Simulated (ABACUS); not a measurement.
System: CdCl$_{2}$, space group R-3m, 3 atoms in the primitive cell.

```
Cd Cl
1.0
     1.92500    1.11140    5.82000
    -1.92500    1.11140    5.82000
     0.00000   -2.22280    5.82000
Cd Cl
1 2
Direct
  0.00000 0.00000 0.00000
  0.75000 0.75000 0.75000
  0.25000 0.25000 0.25000
```

ABACUS; LDA, GBRV ultrasoft 1.5 LDA, no spin polarisation, no spin-orbit coupling, 544 eV cutoff, Fermi-Dirac smearing of 0.05 eV.

Predict the main features of the band structure. The path is Γ–L–B1|B–Z–Γ–X|Q–F–P1–Z|L–P.

A wide-gap semiconductor or insulator. The gap along this path is 3.06 eV and indirect, from the valence-band top at F to the conduction-band bottom at Γ; the smallest direct gap is 3.29 eV, at Γ. At Z the top valence band lies only 0.09 eV lower. The top valence level at F is a single band, not degenerate (spin aside). The next level lies only 0.09 eV lower. The top valence band spans 0.5 eV and the lowest conduction band 1.9 eV. The direct gaps are 5.05 eV at L, 4.07 eV at F and 4.36 eV at P1.

The density is read from an earlier self-consistent run, whose mesh may be coarse. The cell's inner coordinates are idealised or old. LDA, GGA and most meta-GGA functionals understate gaps. In reduced coordinates of the cell that was run, L is (0.5, 0, 0), B1 is (0.5, 0.191, −0.191), B is (0.809, 0.5, 0.191), Z is (0.5, 0.5, 0.5), X is (0.345, 0, −0.345), Q is (0.655, 0.345, 0), F is (0.5, 0.5, 0), P1 is (0.655, 0.655, 0.191) and P is (0.809, 0.345, 0.345).

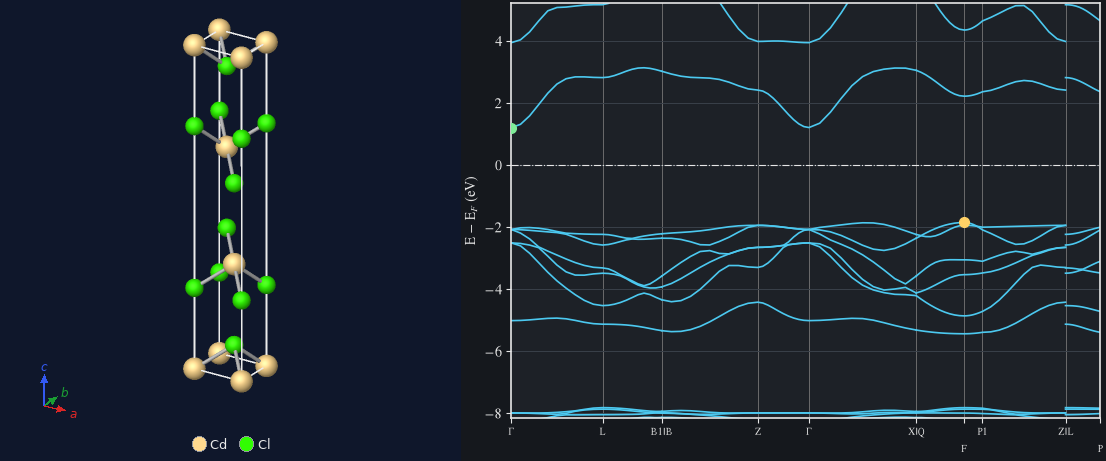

Band structure, beside the structure. Energies are counted from the Fermi level.

A run of the ABACUS calculation behind this (3 atoms in its input, one SCF iteration) took 55 s of wall time on 4 MPI ranks of Intel Xeon at 2.5 GHz (Skylake/Cascade Lake). The command was `OMP_NUM_THREADS=1 mpirun -np 4 abacus > log`. The host was shared, so the time is rough.
